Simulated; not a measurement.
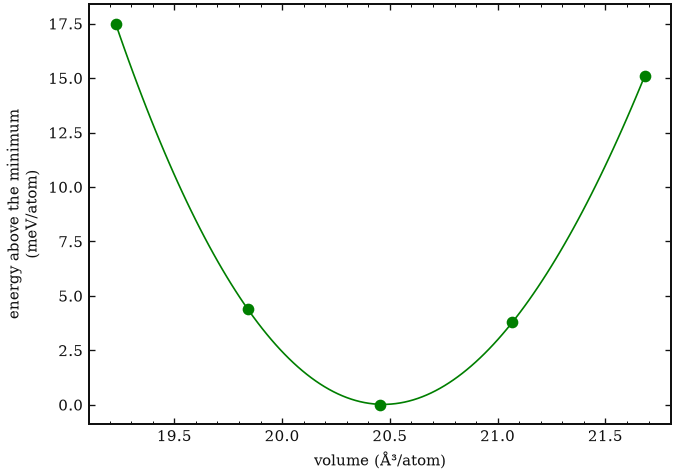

Plotted: energy above the minimum against volume for MnSe, space group Fm-3m (No. 225).

The given structure:
```
CELL_PARAMETERS angstrom
0.00000 2.73482 2.73482
2.73482 0.00000 2.73482
2.73482 2.73482 0.00000
ATOMIC_POSITIONS crystal
Mn 0.00000 0.00000 0.00000
Se 0.50000 0.50000 0.50000
```

Computed with an electronic-structure code: third-order Birch-Murnaghan fit to density functional energies at scaled volumes of the given relaxed cell, shape and atoms relaxed at each volume (as far as symmetry leaves them free); energies count from the fitted minimum; plane waves with PAW datasets, Γ-centred k mesh. Level: r2SCAN, collinear spin. The state reached is ferromagnetic.

wave cutoff 500 eV; k mesh 14×14×14; occupations Gaussian; smearing width 0.1 eV.

From this curve and the settings, what does the calculation give for the pressure, largest moment and gap on the k mesh at the same points?

The pressure falls from 4.58 GPa at volume 19.227 Å³/atom to −3.81 GPa at 21.682 Å³/atom, and changes sign near 20.45 Å³/atom. The largest moment rises from 4.46 μB at volume 19.227 Å³/atom to 4.58 μB at 21.682 Å³/atom. The gap on the k mesh is zero at volume 19.227 Å³/atom, 19.841 Å³/atom and 20.454 Å³/atom and open elsewhere, at most 0.382 eV at 21.682 Å³/atom.

```tsv
volume (Å³/atom)	pressure (GPa)	largest moment (μB)	gap on the k mesh (eV)
19.227	4.58	4.46	0.000
19.841	2.22	4.50	0.000
20.454	0.00	4.53	0.000
21.068	-2.03	4.56	0.209
21.682	-3.81	4.58	0.382
```

Keep in mind: a crossing between the sampled k points may be missed; another magnetic order may lie lower; the gap is small or closes, and spin-orbit coupling could change it; pressure derivative unusual; state may not be the lowest.

Wall-clock times with 2 atoms in the input, where recorded: r2SCAN single point (4 runs), 43 to 44 s each; r2SCAN cell relaxation, 2 min. They ran on one thread of Arm Neoverse V2. Launch command: `dft run input.yaml --threads 1 --pin off --max-ram 2560MiB --backend cpu --events-out ev --progress --plain --runs-dir out`. This isn't a like-for-like benchmark. The hosts were shared, so the times are rough. The program was a development build.
